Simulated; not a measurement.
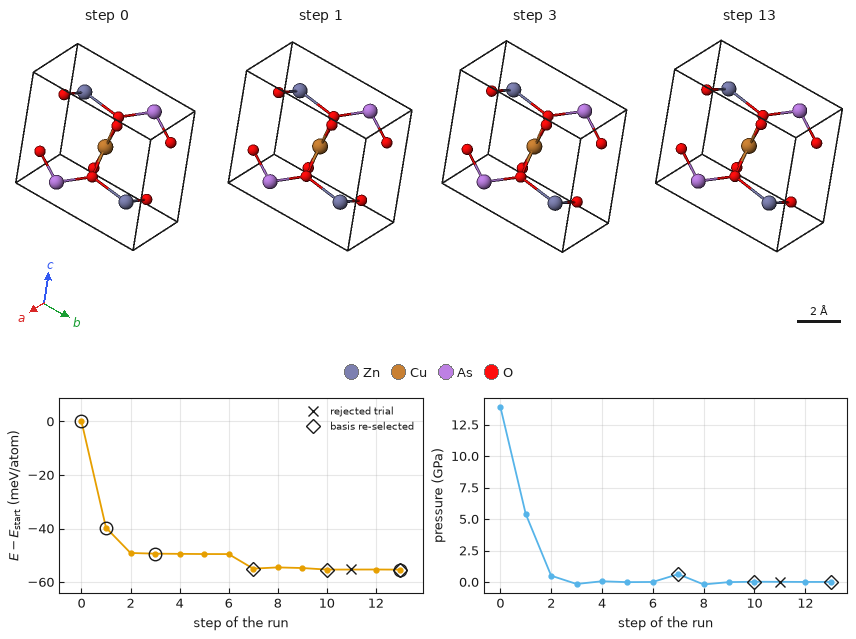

Frames of a relaxation of crystalline Zn2CuAs2O8 (set up in P-1), marked on the history of the run. The picture is a ball-and-stick view of the cell of the calculation, seen slightly off an axis.

The start goes back to a measured structure.

Level of theory: DFT, PAW plane waves, PBE. Settings: plane-wave cutoff 420 eV; k-point mesh 4 × 3 × 4; occupations fermi dirac; smearing width 0.1 eV; no spin polarisation; cell and atoms relaxed; at most 60 steps.

**What happens along the run?**

The largest moves relative to the cell, 0.16 Å, are those of O atoms. Largest moves by element: O 0.16 Å, Zn 0.06 Å, As 0.06 Å. Cu stays in place. The volume changes by +8.4 %, with a 5.044 → 5.147 Å (+2.0 %), b 6.689 → 6.853 Å (+2.5 %), c 5.252 → 5.411 Å (+3.0 %), α 111.0° → 109.9°, β 112.5° → 112.3°, γ 86.0° → 87.4°. Some distances before and after: As–O 1.611 → 1.687 Å, As–O 1.649 → 1.718 Å, As–O 1.684 → 1.744 Å, O–Zn 2.151 → 2.203 Å. Among the angles between lasting bonds that change: Zn–O–As 137.5° → 132.3°, O–Zn–O 96.6° → 101.5°, O–Zn–O 102.1° → 97.7°. The space group stays P-1 (No. 2). The energy falls by 55.4 meV per atom in 9 accepted moves (13 points after the start). Largest force component: 3 eV/Å at the start, 0.0055 eV/Å at the end. The pressure goes from 13.93 to 0.01 GPa. The line search rejected the trial step at point 11 of the run, counted from 0. At 3 points the geometry stayed and the basis and grid were re-selected for the new cell (energy shift of 5.4 meV per atom at most each time). Energy changes below include the shifts from bases selected anew. From step 0 to 1: O atoms move most (0.07 Å), volume +4.5 %, energy −39.7 meV per atom. From step 1 to 3: O atoms move most (0.07 Å), volume +2.5 %, energy −9.7 meV per atom. From step 3 to 13: O atoms move most (0.05 Å), volume +1.2 %, energy −6.0 meV per atom.

```csv
step,"E − E(0), meV/atom","largest force component, eV/Å","pressure, GPa","volume, Å³/atom",note
0,0.00,2.9844,13.93,11.721,
1,-39.71,1.2461,5.41,12.252,
2,-49.14,0.1891,0.51,12.554,
3,-49.39,0.1041,-0.15,12.562,
4,-49.47,0.0565,0.06,12.583,
5,-49.54,0.0111,-0.01,12.581,
6,-49.55,0.0085,0.01,12.578,
7,-54.99,0.0104,0.63,12.578,"same geometry, new basis"
8,-54.53,0.0588,-0.19,12.734,
9,-54.76,0.0079,0.00,12.703,
10,-55.34,0.0077,0.02,12.703,"same geometry, new basis"
11,-55.29,0.0140,0.00,12.716,rejected
12,-55.32,0.0055,0.01,12.711,
13,-55.36,0.0055,0.01,12.711,"same geometry, new basis"
```

Limits of the set-up: an odd number of electrons was run without spin polarisation, which fails if the electron would localise.

Timing: the run behind this (13 atoms in its input) took 3.9 min on 2 threads of Arm Neoverse V1, with a peak memory of 0.66 GiB. Launch command: `dft run input.yaml --threads 2 --pin off --max-ram 2560MiB --backend cpu --events-out ev --progress --plain --runs-dir out`. The host was shared with other jobs. The program was a development build.
